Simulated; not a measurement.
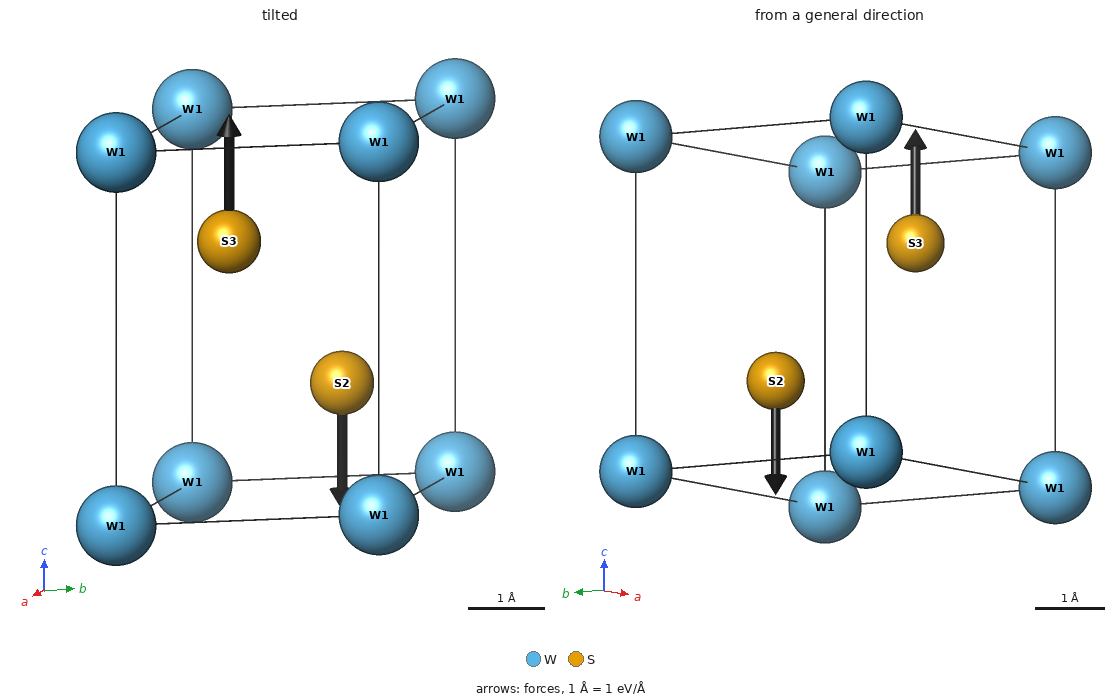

This spheres-only model is shown slightly off an axis and from a general direction. The outline marks the simulation cell. The arrows are the computed forces on the atoms.

System: WS$_{2}$. Electronic-structure method: unnamed code, DFT PBE, scalar-relativistic, plane waves, PAW. Parameters: wavefunction cutoff 420 eV, a 15×15×8 grid in reciprocal space, Gaussian smearing of 0.1 eV, no spin polarisation.

Question: Is the structure at rest?

Answer: No. The atoms still feel forces of up to about 1.3 eV/Å, far above a usual threshold of 0.01 to 0.03 eV/Å.

Question: Which atom has the biggest force on it?

Answer: S2 and S3, about 1.3 eV/Å.

The initial geometry was a structure as deposited in the Crystallography Open Database, with elements exchanged, so it need not be a known form of the compound. The cell was then strained or its atoms displaced on purpose. A calculation with the program used it as input.

The PBE single point behind this (3 atoms in its input) took 3.5 s of wall time on one thread (processor not recorded). Command: `dft run input.yaml --threads 1 --pin off --max-ram 1331MiB --backend cpu --events-out ev --progress --plain --runs-dir out`. The program was a development build.
